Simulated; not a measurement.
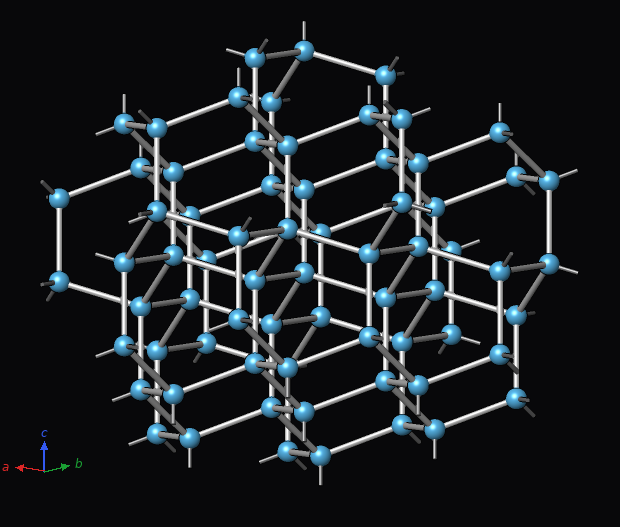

A cut-out of a periodic net derived from a crystal structure. Nodes are coloured by topological kind. Short stubs are edges that leave the cut-out.

**Classify the net: periodicity, connectivity, name.**

A uninodal 4-connected, three-periodic net. It is the lon net, known from lonsdaleite, wurtzite and tridymite.

**Give point symbol and coordination sequence.**

6^6, sequence 4, 12, 25, 44, 67, 96.

Where the net comes from. System InP (space group P6_3mc, No. 186); source of the atomic positions: the end point of a relaxation with DFT, r2SCAN, plane waves, PAW. Bonds are taken as In–P below 2.9 Å; no other contact counts. Simplification: prune 0- and 1-connected atoms, fold 2-connected ones into links. In and P are 4-connected nodes.

Time and hardware: the r2SCAN relaxation behind this (4 atoms in its input) took 19 s on 2 threads of Arm Neoverse V2, with a peak memory of 0.56 GiB. The host was shared, and the program was a development build.
